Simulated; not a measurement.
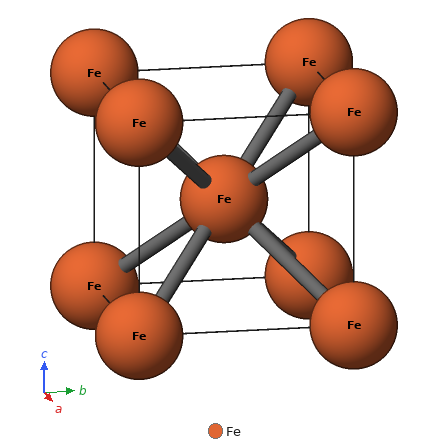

System: Fe, space group Im-3m (No. 229). The picture shows the conventional cell.

Starting cell:
```
CELL_PARAMETERS angstrom
-1.39290 1.39290 1.39290
1.39290 -1.39290 1.39290
1.39290 1.39290 -1.39290
ATOMIC_POSITIONS crystal
Fe 0.00000 0.00000 0.00000
```

How it was computed, with an electronic-structure code: third-order Birch-Murnaghan fit to density functional energies at scaled volumes of the given relaxed cell, shape and atoms relaxed at each volume (as far as symmetry leaves them free); energies count from the fitted minimum; plane waves with PAW datasets, Γ-centred k mesh. Level: PBEsol, collinear spin. The state reached is ferromagnetic.

- wave cutoff: 420 eV
- k mesh: 20×20×20
- occupations: Gaussian
- smearing width: 0.1 eV

What does the calculation give for the energy above the minimum, pressure and largest moment against volume? The volume takes the values 9.513, 9.837, 10.161, 10.486, 10.810, 11.134, 11.459, 11.891 Å³/atom.

A third-order Birch–Murnaghan fit gives V0 = 10.82 Å³/atom, B0 = 225 GPa and B′ = 5.3. The energy above the minimum is 144.3 meV/atom at volume 9.513 Å³/atom and 61.3 meV/atom at 11.891 Å³/atom; the lowest computed point is at volume 10.810 Å³/atom (−0.4 meV/atom). The pressure falls from 39.88 GPa at volume 9.513 Å³/atom to −16.66 GPa at 11.891 Å³/atom, and changes sign near 10.81 Å³/atom. The largest moment rises from 1.91 μB at volume 9.513 Å³/atom to 2.29 μB at 11.891 Å³/atom. The solid is metallic at every point.

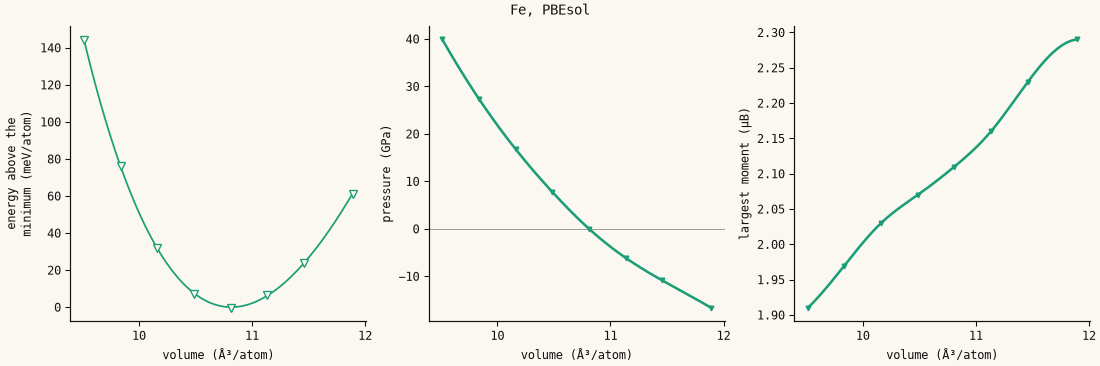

Wall times, where recorded: PBEsol single point (7 runs), 4.3 to 8.4 s each; PBEsol cell relaxation, 23 s. They ran on one thread of Arm Neoverse V2 or Intel Xeon 6975P-C (Granite Rapids). Launch command: `dft run input.yaml --threads 1 --pin off --max-ram 2560MiB --backend cpu --events-out ev --progress --plain --runs-dir out`. Each time covers all that its run computed. The hosts were shared, and the program was a development build.
